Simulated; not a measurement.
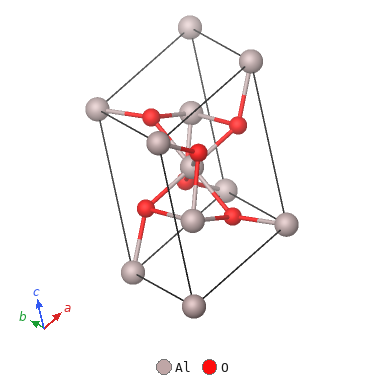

System: Al₂O₃, space group R-3 (No. 148). The picture shows the cell.

The given structure:
```yaml
crystal:
  lattice:
    - [2.40092, 1.38617, 4.46845]
    - [-2.40092, 1.38617, 4.46845]
    - [0.00000, -2.77235, 4.46845]
  atoms:
    - { symbol: Al, position: [0.00000, 0.00000, 0.00000] }
    - { symbol: Al, position: [0.50000, 0.50000, 0.50000] }
    - { symbol: Al, position: [0.69325, 0.69325, 0.69325] }
    - { symbol: Al, position: [0.30675, 0.30675, 0.30675] }
    - { symbol: O, position: [0.39628, 0.10766, 0.72059] }
    - { symbol: O, position: [0.89234, 0.27941, 0.60372] }
    - { symbol: O, position: [0.27941, 0.60372, 0.89234] }
    - { symbol: O, position: [0.72059, 0.39628, 0.10766] }
    - { symbol: O, position: [0.10766, 0.72059, 0.39628] }
    - { symbol: O, position: [0.60372, 0.89234, 0.27941] }
```

Method: homogeneous strain of a crystal along one Voigt pattern with engineering shear, fractional coordinates fixed, by plane-wave density functional theory with PAW datasets, free energies less that of the undisturbed cell; scalar-relativistic. Level: r2SCAN, no spin polarisation.

- wave cutoff: 500 eV
- k mesh: 6×6×6
- occupations: Gaussian
- smearing width: 0.05 eV
- k shift: (0, 0, 0) (mesh steps)
- start: relaxed
- strain pattern: (1, 1, 0, 0, 0, 0) (xx yy zz yz xz xy with engineering shear)

Describe the result: the energy change and tensile stress summed over the strain pattern against strain. The strain takes the values −0.0600, −0.0450, −0.0300, −0.0150, 0.0000, 0.0150, 0.0300, 0.0450, 0.0525, 0.0600.

The energy rises on both sides of the starting structure, which is therefore the lowest of these points. The energy change is 155 meV/atom at strain −0.0600 and 116 meV/atom at 0.0600; the lowest computed point is at strain 0.0000 (0 meV/atom). The tensile stress summed over the strain pattern rises from −106 GPa at strain −0.0600 to 61 GPa at 0.0600, and changes sign near 0.000. The slope of tensile stress is 1330 GPa.

| strain | energy change (meV/atom) | tensile stress summed over the strain pattern (GPa) |
| --- | --- | --- |
| −0.0600 | 155 | −106 |
| −0.0450 | 84 | −74 |
| −0.0300 | 36 | −46 |
| −0.0150 | 9 | −21 |
| 0.0000 | 0 | 0 |
| 0.0150 | 8 | 19 |
| 0.0300 | 31 | 35 |
| 0.0450 | 68 | 49 |
| 0.0525 | 91 | 55 |
| 0.0600 | 116 | 61 |

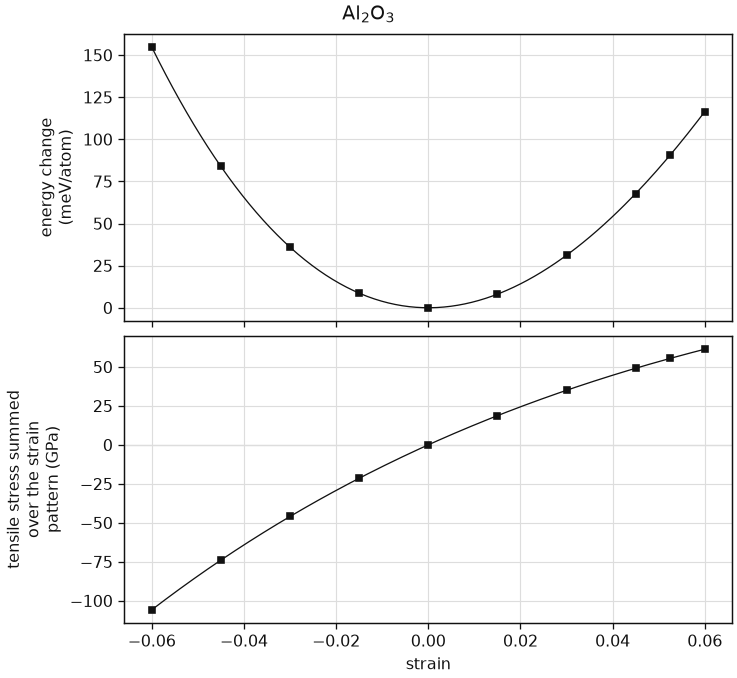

Timing: 10 of the runs behind this (r2SCAN single point; inputs of 10 atoms) took 9.8 to 14 s of wall time each (median 11 s), on 2 threads of Arm Neoverse V1 or Arm Neoverse V2. Launch command: `dft run input.yaml --threads 2 --pin off --max-ram 5120MiB --backend cpu --events-out ev --progress --plain --runs-dir out`. The hosts were shared, and the program was a development build.
